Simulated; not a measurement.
System: Ba₂CdReO₆.

Space group Fm-3m; the calculation finds a residual pressure of about −2 GPa at this fixed cell; spin-polarised. Net moment 1.0 μB in the 10-atom cell of the calculation; other magnetic orders weren't tried. The cell comes from a database of computed structures, not from a measurement.

Input

```
crystal:
  lattice:
    - [0.0, 4.228561, 4.228561]
    - [4.228561, 0.0, 4.228561]
    - [4.228561, 4.228561, 0.0]
  atoms:
    - { symbol: Ba, position: [0.75, 0.75, 0.75] }
    - { symbol: Ba, position: [0.25, 0.25, 0.25] }
    - { symbol: Cd, position: [0.0, 0.0, 0.0] }
    - { symbol: Re, position: [0.5, 0.5, 0.5], spin: 1.0 }
    - { symbol: O, position: [0.270492, 0.270492, 0.729508] }
    - { symbol: O, position: [0.270492, 0.729508, 0.729508] }
    - { symbol: O, position: [0.729508, 0.270492, 0.270492] }
    - { symbol: O, position: [0.729508, 0.729508, 0.270492] }
    - { symbol: O, position: [0.729508, 0.270492, 0.729508] }
    - { symbol: O, position: [0.270492, 0.729508, 0.270492] }
magnetization:
  spin_polarized: true
basis:
  ecutwfc: 420
  fft_grid_basis: typed
kpoints:
  mp_grid: { grid: [6, 6, 6] }
hamiltonian:
  xc: pbe
scf:
  occupations: { method: gaussian, width: 0.05 }
output:
  forces: true
  stress: true
  eigenvalues: true
  bader: true
  write_density: true
  volumetric_format: npy
  populations: true
  elf: true
```

Run with:

```sh
dft run input.yaml --threads 2 --pin off --max-ram 4096MiB --backend cpu --events-out ev --progress --plain --runs-dir out
```

The picture shows the conventional cell (a = 8.46 Å, b = 8.46 Å, c = 8.46 Å, α = 90.00°, β = 90.00°, γ = 90.00°).

All numbers below come from DFT PBE, scalar-relativistic, plane waves, PAW.

**How does the converged density differ from a superposition of free atoms?**

O–Re (1.94 Å): Δρ is +0.016 e/Å³ at the midpoint (close to a masked core, so read it with care).
Cd–O (2.29 Å): Δρ is −0.03 e/Å³ at the midpoint, so little or no bond charge builds up halfway.
Ba–O (3.00 Å): Δρ is about zero at the midpoint, so little or no bond charge builds up halfway.
Over the whole cell, outside the masked cores, the largest gain lies at the edge of the masked core of O, and the largest loss lies at the edge of the masked core of Re.
In all about 0.26 e an atom is rearranged against the free atoms.
Bader charges: Ba +1.57, Cd +1.29, Re +2.66 and O −1.18 e.

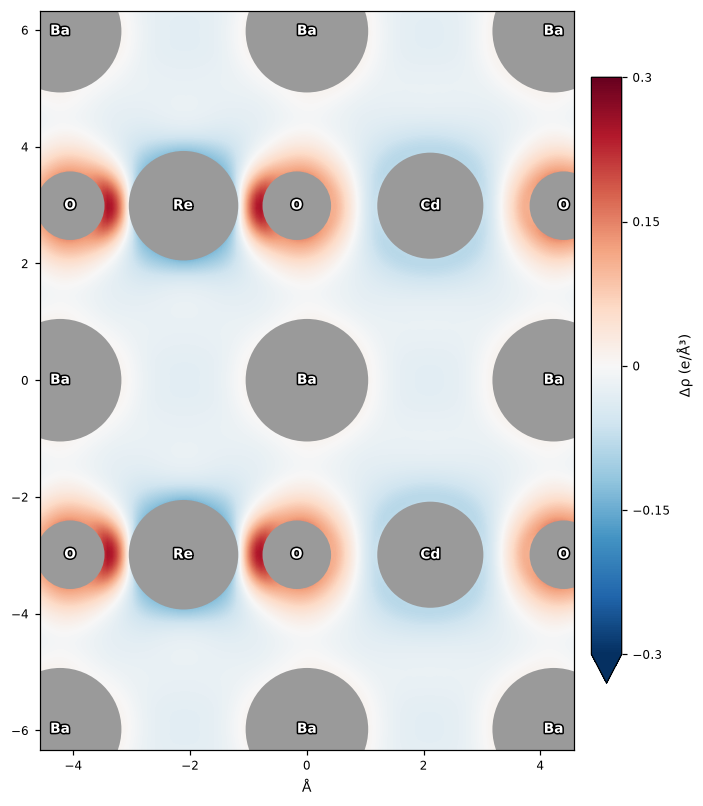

Computed deformation density: a map on the (011) plane of the conventional cell, with grey discs over the atomic cores.

Cores are masked to 1.0 Å (Ba), 0.9 Å (Cd), 0.9 Å (Re) and 0.6 Å (O).

Core electrons are frozen (PAW), so the fields are smoothed inside the atomic spheres.

Run time: 52 s on 2 threads of Arm Neoverse V1 (shared host), peak memory 0.61 GiB.
